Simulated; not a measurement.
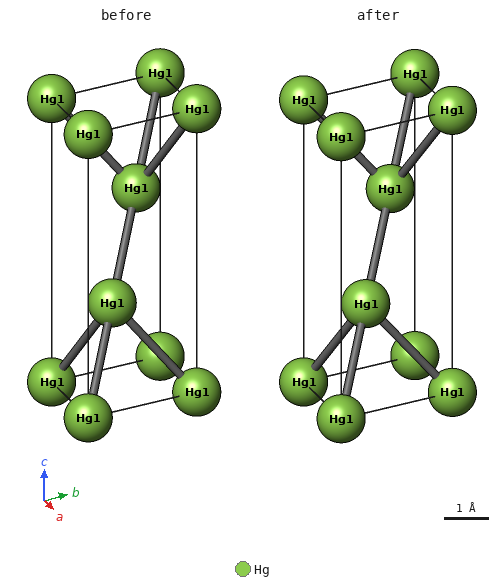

Left: a symmetric starting cell of Hg. Right: the same structure after one change, at the same scale. A ball-and-stick model of the conventional cell (3 times the calculation's cell), seen slightly off an axis. Lengths and directions refer to the drawn axes.

These are results of DFT PBE, scalar-relativistic, plane waves, PAW, not measurements. (plane-wave cutoff 420 eV; k-point mesh 15 × 15 × 15; occupations gaussian; smearing width 0.1 eV; no spin polarisation)

What distinguishes the right structure from the left one?

Answer. The cell is strained by −0.5 % along c and +2.5 % across it (volume +4.6 %), the atoms keeping their fractional coordinates. No relaxation follows. The starting cell wasn't computed here and needn't be at equilibrium, so the pressure needn't be due to the change alone.

And its effect?

Answer. Some distances before and after: Hg–Hg 2.997 → 3.023 Å. The space group stays R-3m (No. 166). The pressure is 4.0 GPa (not all of it need come from the change, since the unchanged cell can be under pressure at this level too). The principal stresses (compression positive) are 4.2 GPa along c and 3.9 GPa across it. All forces vanish by symmetry.

Timing: the PBE single point behind this took 5.6 s (wall time) on one thread (processor not recorded). Command: `dft run input.yaml --threads 1 --pin off --max-ram 1331MiB --backend cpu --events-out ev --progress --plain --runs-dir out`. The program was a development build.
